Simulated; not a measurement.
System: InF₃, space group R-3c (No. 167).

The given structure:
```xyz
8
Lattice="2.7036 1.5609 4.8253 -2.7036 1.5609 4.8253 0.0000 -3.1219 4.8253" Properties=species:S:1:pos:R:3 pbc="T T T"
In    0.0000    0.0000    0.0000
In    0.0000    0.0000    7.2380
F     0.6598    1.5609    8.4443
F    -1.6817   -0.2091    8.4443
F     1.0219   -1.3518    8.4443
F    -0.6598   -1.5609    6.0317
F     1.6817    0.2091    6.0317
F    -1.0219    1.3518    6.0317
```

Method: infrared-active and silent optical phonons at the zone centre of an insulator with atoms at rest in the given cell, intensity summed over the level, zero macroscopic field, imaginary frequencies are negative; PAW. Level: PBEsol, no spin polarisation.

- wave cutoff: 420 eV
- k mesh: 6×6×6
- occupations: fixed
- pressure: 0 GPa

What does the calculation give for the infrared spectrum of the zone-centre phonons?

The strongest infrared line is at 504.4 cm⁻¹, followed by 498.9 (63 % of it), 285.5 (33 % of it) and 146.6 (25 % of it).

| frequency (cm⁻¹) | degeneracy | infrared ((D/Å)²/amu) |
| --- | --- | --- |
| 103.0 | 2 | 0 |
| 116.1 | 2 | 1.61 |
| 146.6 | 1 | 4.54 |
| 146.9 | 2 | 3.28 |
| 148.5 | 1 | 0 |
| 201.6 | 1 | 0 |
| 210.4 | 1 | 0 |
| 252.6 | 2 | 0 |
| 285.5 | 2 | 6.03 |
| 291.4 | 1 | 0 |
| 396.4 | 2 | 0 |
| 498.9 | 1 | 11.5 |
| 504.4 | 2 | 18.4 |
| 583.5 | 1 | 0 |

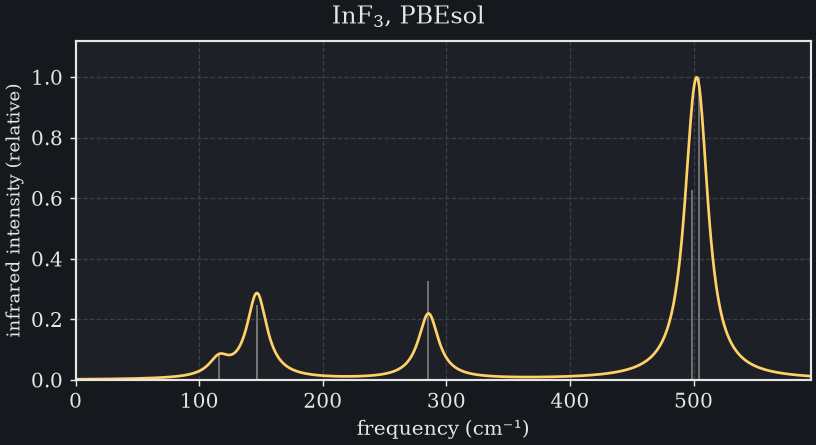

Lines are broadened by Lorentzians of 20 cm⁻¹ full width; the spectrum is scaled to its strongest line. These are zero-field (TO) frequencies; inactive modes don't show.

Run time: the PBEsol phonon run behind this took 4.9 min on 2 threads of Arm Neoverse V2, with a peak memory of 2.4 GiB. The command was `dft run input.yaml --threads 2 --pin off --max-ram 7168MiB --backend cpu --events-out ev --progress --plain --runs-dir out`. The host was shared, and the program was a development build.
